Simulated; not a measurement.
**BaSnO$_{3}$: density, localisation and related maps**

Input

```
crystal:
  lattice:
    - [-4.1218446527, 4.1218446527, 4.1218446527]
    - [4.1218446527, -4.1218446527, 4.1218446527]
    - [4.1218446527, 4.1218446527, -4.1218446527]
  atoms:
    - { symbol: Ba, position: [0.5, 0.5, 0.5] }
    - { symbol: Ba, position: [0.0, 0.0, 0.5] }
    - { symbol: Ba, position: [0.0, 0.5, 0.0] }
    - { symbol: Ba, position: [0.5, 0.0, 0.0] }
    - { symbol: Sn, position: [0.5, 0.5, 0.0] }
    - { symbol: Sn, position: [0.0, 0.0, 0.0] }
    - { symbol: Sn, position: [0.0, 0.5, 0.5] }
    - { symbol: Sn, position: [0.5, 0.0, 0.5] }
    - { symbol: O, position: [0.75, 0.0, 0.75] }
    - { symbol: O, position: [0.25, 0.5, 0.75] }
    - { symbol: O, position: [0.25, 0.0, 0.25] }
    - { symbol: O, position: [0.75, 0.5, 0.25] }
    - { symbol: O, position: [0.25, 0.75, 0.5] }
    - { symbol: O, position: [0.75, 0.25, 0.5] }
    - { symbol: O, position: [0.75, 0.75, 0.0] }
    - { symbol: O, position: [0.25, 0.25, 0.0] }
    - { symbol: O, position: [0.5, 0.75, 0.25] }
    - { symbol: O, position: [0.0, 0.25, 0.25] }
    - { symbol: O, position: [0.0, 0.75, 0.75] }
    - { symbol: O, position: [0.5, 0.25, 0.75] }
basis:
  ecutwfc: 420
  xc_grid: 2
kpoints:
  mp_grid: { grid: [3, 3, 3], shift: [0.0, 0.0, 0.0] }
hamiltonian:
  xc: pbesol
scf:
  occupations: { method: gaussian, width: 0.02 }
output:
  forces: true
  stress: true
  eigenvalues: true
  write_density: true
  write_potential: true
  elf: true
  volumetric_format: npy
```

Run with:

```sh
dft run input.yaml --threads 8 --pin off --max-ram 14336MiB --backend cpu --events-out ev --progress --plain --runs-dir out
```

Space group Pm-3m; a structure from a database of computed crystals, not necessarily the ambient phase.

Theory: DFT PBEsol, scalar-relativistic, plane waves, PAW.

Core electrons are frozen (PAW), and the valence fields are smoothed inside the atomic spheres.

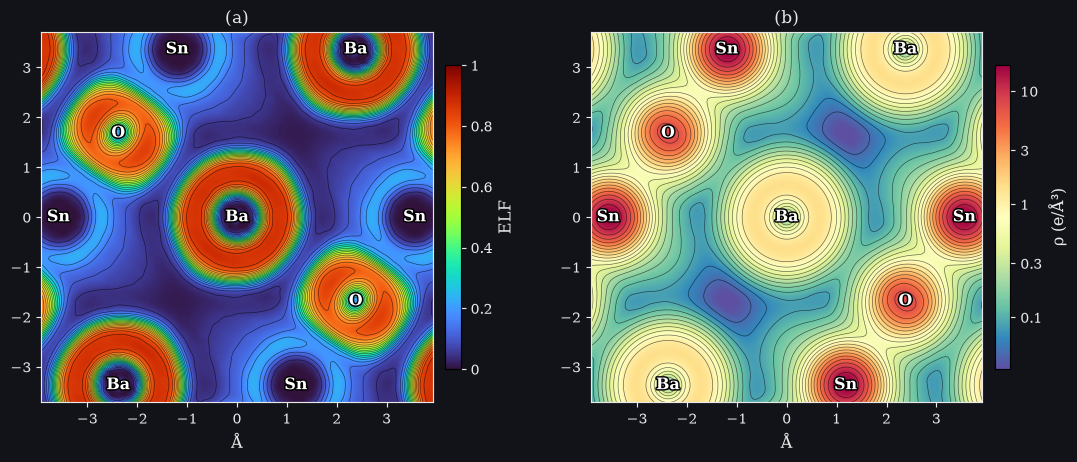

Figure 1. (a) ELF; (b) valence electron density on the (001) plane of the calculation cell.

What does the map show?

- The section cuts through Ba, Sn and O sites.
- Sn–O (2.06 Å): ρ at the midpoint is about 0.65 e/Å³; the ELF peaks at about 0.80 in the valence shell of O, 0.6 Å from its nucleus, and is about 0.25 at the midpoint; no shared electron pair shows on this line.
- Ba–O (2.91 Å): the density is about 0.17 e/Å³ at the midpoint; the ELF is about 0.10 at the midpoint (a closed-shell, largely ionic contact).
- Between the atoms the lowest density in this plane is 0.03 e/Å³.
- The features right at Ba lie inside the PAW spheres, where the map follows smoothed inner orbitals and isn't to be read closely.

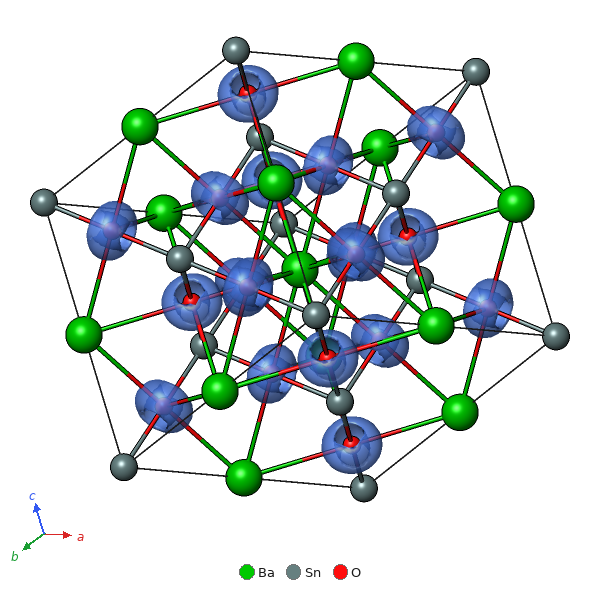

Figure 2. Isosurface of the ELF at 0.8 (blue), seen at an oblique angle. Only the valence region is drawn (cores and ρ < 0.01 e/Å³ removed). Sticks mark near contacts.

What do the ELF domains correspond to?

The surface consists of twelve regions wrapped around O (the valence shell of each), counted in one cell of 20 atoms. Any copies at cell faces, edges or corners count once.

Does the calculation make it a metal, or give it a gap?

It is gapped, with a Kohn–Sham gap of 0.87 eV on the k-point mesh, an upper bound to the gap of this method.

Time and hardware: the PBEsol single point behind this (20 atoms in its input) took 2.7 s of wall time on 8 threads of Arm Neoverse V1, with a peak memory of 0.93 GiB. The host was shared, so the time is rough. The program was a development build.
